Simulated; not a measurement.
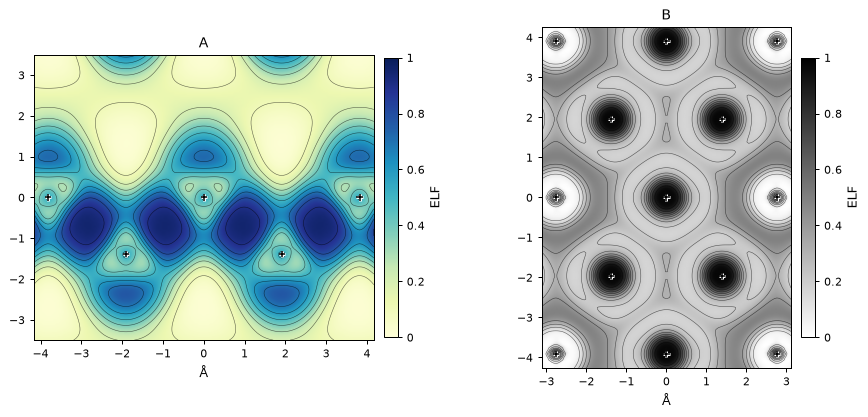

The ELF of 2 systems, each on a plane through atoms (crosses mark nuclei in the plane).

Level of theory: DFT LDA, scalar-relativistic, plane waves, PAW.

System 1: AlNi₃, the (101) plane of the conventional cell. Space group Fm-3m; a cell that goes back to a database of computed crystals (as listed there, or changed since), not necessarily the ambient phase; computed without spin polarisation; PAW files of the earlier set (soft_1).

```
Al Ni
1.0
     5.53548    0.00000    0.00000
     0.00000    5.53548    0.00000
     0.00000    0.00000    5.53548
Al Ni
4 12
Direct
  0.50000 0.00000 0.00000
  0.00000 0.50000 0.00000
  0.00000 0.00000 0.50000
  0.50000 0.50000 0.50000
  0.25000 0.25000 0.25000
  0.75000 0.75000 0.25000
  0.75000 0.25000 0.75000
  0.25000 0.75000 0.75000
  0.00000 0.00000 0.00000
  0.50000 0.50000 0.00000
  0.50000 0.00000 0.50000
  0.00000 0.50000 0.50000
  0.75000 0.25000 0.25000
  0.25000 0.75000 0.25000
  0.25000 0.25000 0.75000
  0.75000 0.75000 0.75000
```

System 2: Si, the (100) plane of the conventional cell. Space group C2/m; a cell that goes back to a database of computed crystals (as listed there, or changed since), not necessarily the ambient phase; PAW files of the earlier set (soft_1).

```cif
data_structure
_symmetry_space_group_name_H-M 'P 1'
_symmetry_Int_Tables_number 1
_cell_length_a 13.7161
_cell_length_b 3.8165
_cell_length_c 6.2903
_cell_angle_alpha 90.000
_cell_angle_beta 96.730
_cell_angle_gamma 90.000
_cell_volume 327.02
loop_
_atom_site_label
_atom_site_type_symbol
_atom_site_fract_x
_atom_site_fract_y
_atom_site_fract_z
_atom_site_occupancy
Si1 Si 0.05526 0.00000 0.87329 1
Si2 Si 0.55526 0.50000 0.87329 1
Si3 Si 0.44474 0.50000 0.12671 1
Si4 Si 0.94474 0.00000 0.12671 1
Si5 Si 0.05898 0.50000 0.65323 1
Si6 Si 0.55898 0.00000 0.65323 1
Si7 Si 0.44102 0.00000 0.34677 1
Si8 Si 0.94102 0.50000 0.34677 1
Si9 Si 0.21249 0.00000 0.05714 1
Si10 Si 0.71249 0.50000 0.05714 1
Si11 Si 0.28751 0.50000 0.94286 1
Si12 Si 0.78751 0.00000 0.94286 1
Si13 Si 0.22705 0.50000 0.58568 1
Si14 Si 0.72705 0.00000 0.58568 1
Si15 Si 0.27295 0.00000 0.41432 1
Si16 Si 0.77295 0.50000 0.41432 1
```

> Match each panel to its system.

Panel A is system 2, Si: the plane holds Si. Si–Si (2.36 Å): the ELF peaks at about 0.95 between the atoms: a covalent bond. Panel B is system 1, AlNi₃: the plane holds Al and Ni. Al–Ni (2.40 Å): the ELF is about 0.35 at the midpoint.

Timing: of two timed runs behind this (LDA single point; inputs of 4 to 8 atoms), the shorter took 7.8 s of wall time and the longer 28 s, on 4 threads of Arm Neoverse N1. Launch command: `dft run input.yaml --threads 4 --pin off --max-ram 8192MiB --backend cpu --events-out ev --progress --plain --runs-dir out`. The hosts were shared with other jobs. The program was a development build.
